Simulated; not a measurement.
Structure data:

```cif
data_structure
_symmetry_space_group_name_H-M 'I 4/m m m'
_symmetry_Int_Tables_number 139
_cell_length_a 3.1218
_cell_length_b 3.1218
_cell_length_c 8.4450
_cell_angle_alpha 90.000
_cell_angle_beta 90.000
_cell_angle_gamma 90.000
_cell_volume 82.30
loop_
_atom_site_label
_atom_site_type_symbol
_atom_site_symmetry_multiplicity
_atom_site_Wyckoff_symbol
_atom_site_fract_x
_atom_site_fract_y
_atom_site_fract_z
_atom_site_occupancy
Al1 Al 4 e 0.50000 0.50000 0.15909 1
Ru1 Ru 2 a 0.00000 0.00000 0.00000 1
```

What does this file describe?

Answer. It has the composition Al2Ru. The atoms follow space group I4/mmm (No. 139); the Bravais lattice is body-centred tetragonal. Cell content 4 Al, 2 Ru; Z = 2. With all contacts inside bonding distance counted, the coordination numbers are Al 10 and Ru 10. Some metal-metal contacts may not be counted.

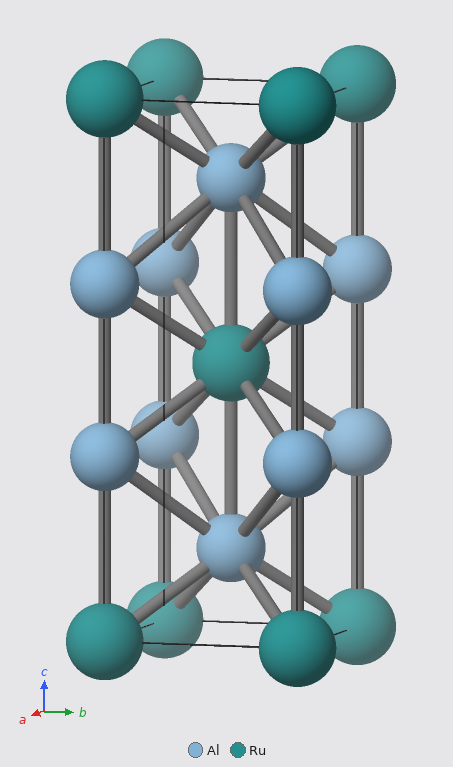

Ball-and-stick representation of a periodic structure, projected slightly off an axis. The wireframe shows the conventional unit cell.

Starting structure: a structure listed in the Materials Project. Earlier steps of the study may have refined or changed the cell and positions. A calculation with the program used it as input.

Run time: a run of the r2SCAN single point behind this (9 atoms in its input) took 2 min (wall time) on one thread of Intel Xeon 6975P-C (Granite Rapids), with a peak memory of 1.5 GiB. Launch command: `dft run input.yaml --threads 1 --pin off --max-ram 2560MiB --backend cpu --events-out ev --progress --plain --runs-dir out`. The host was shared, so the time is rough. The program was a development build.
